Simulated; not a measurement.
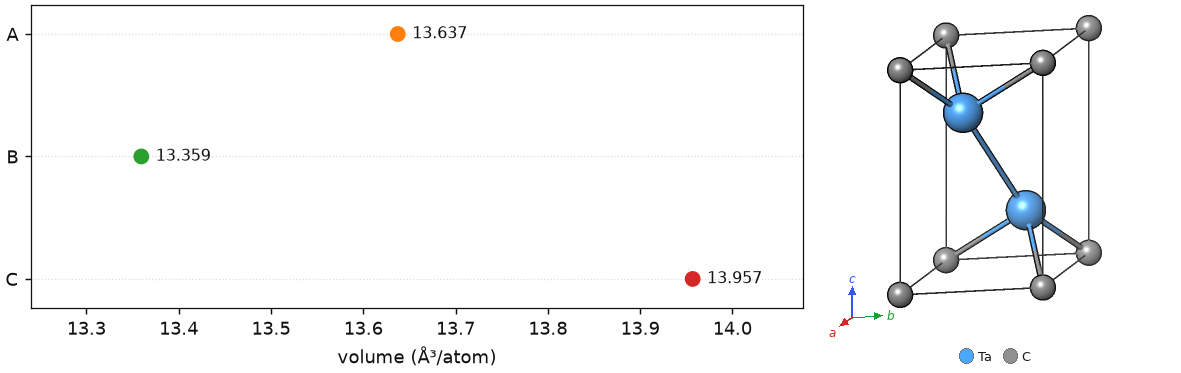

Plotted: volume by functional for Ta₂C, space group P-3m1 (No. 164). The labels are replaced by letters. In alphabetical order the cases are: LDA; PBE; PBE+D3(BJ). The conventional cell is drawn beside the plot.

Cell as given: a = 3.106 Å, b = 3.106 Å, c = 4.946 Å, α = 90.00°, β = 90.00°, γ = 120.00°; 3 atoms.

Calculation: volume and cell lengths of one structure relaxed by several density functionals; plane waves with PAW datasets, Γ-centred k mesh. All runs: no spin polarisation.

occupations Gaussian; smearing width 0.1 eV.

The space group named is that of the starting cell.

Question: Which letter stands for which functional?

Answer: A: PBE+D3(BJ) (13.6 Å³/atom); B: LDA (13.4 Å³/atom); C: PBE (14.0 Å³/atom).

Cost: 3 of the runs behind this (inputs of 3 atoms) took 25 to 67 s of wall time each, on one thread of Intel Xeon Platinum 8488C (Sapphire Rapids), where recorded. Some hosts were shared, so the times are rough. The program was a development build.
